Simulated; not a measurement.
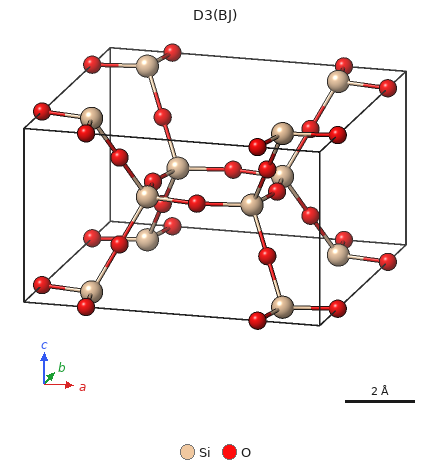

A crystal of SiO₂ (set up in I4/mmm), relaxed (cell and atoms) with several dispersion corrections. The picture shows the result with D3(BJ). A ball-and-stick model of the conventional cell (2 times the calculation's cell), seen slightly off an axis. Lengths and directions refer to the drawn axes.

Computed with an electronic-structure code: PBE, built-in PAW. Set-up: plane-wave cutoff 420 eV; k-point mesh 6 × 6 × 6; occupations fermi-dirac; smearing width 0.05 eV; no spin polarisation; cell and atoms relaxed; force threshold 0.01 eV/Å.

```csv
dispersion correction,volume (Å³/atom),a (Å),c (Å)
none,?,?,?
D3(BJ),17.707,8.985,5.264
D4,17.792,9.001,5.271
D3(BJ)-ATM,17.717,8.987,5.265
```

Q: Estimate the missing row from the others, and compare with the calculation.

A: With none the volume is the largest of the series, above D4 (17.792). The calculation gives 17.834 Å³/atom (a = 9.010 Å, c = 5.273 Å). In order of volume: D3(BJ) < D3(BJ)-ATM < D4 < none; the spread is 0.7 %.

Each member starts from this one structure; whether another phase lies lower wasn't checked.

Time and hardware: 4 timed runs behind this (inputs of 12 atoms) needed 36 to 39 s of wall time each, on 4 threads of Arm Neoverse V2. Of these: PBE+D3(BJ) cell relaxation, 36 s; PBE+D4 cell relaxation, 37 s; PBE cell relaxation, 39 s. Each time covers all that its run computed. The hosts were shared with other jobs. The program was a development build.
